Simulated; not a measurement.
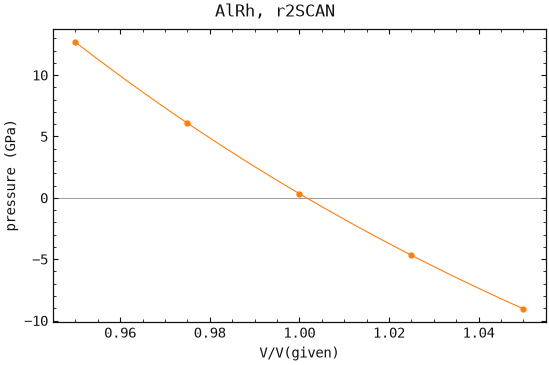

Method: periodic Kohn-Sham DFT of a crystal at fixed atoms, scaled to the stated factor times the given cell; pressure positive in compression. Level: r2SCAN.

```tsv
setting	value
method	all-electron LAPW
relativity	scalar
k mesh	11×11×11
occupations	Fermi–Dirac
smearing width	0.03 eV
basis error target	0.5 (meV/atom)
nucleus	Gaussian
```

Cell as given: a = 2.977 Å, b = 2.977 Å, c = 2.977 Å, α = 90.00°, β = 90.00°, γ = 90.00°; 2 atoms.

Pressure against V/V(given) for AlRh, space group Pm-3m (No. 221).

V(given) is 13.20 Å³/atom.

The pressure falls from 12.7 GPa at V/V(given) 0.950 to −9.0 GPa at 1.050, and changes sign near 1.002. The volume at zero pressure from a fit of the pressures is 13.2 Å³/atom. The bulk modulus from that fit is 214 GPa.

Time and hardware: 5 timed runs behind this (inputs of 2 atoms) took 13 to 19 s of wall time each (median 13 s), on one thread (processor not recorded). The program was a development build.
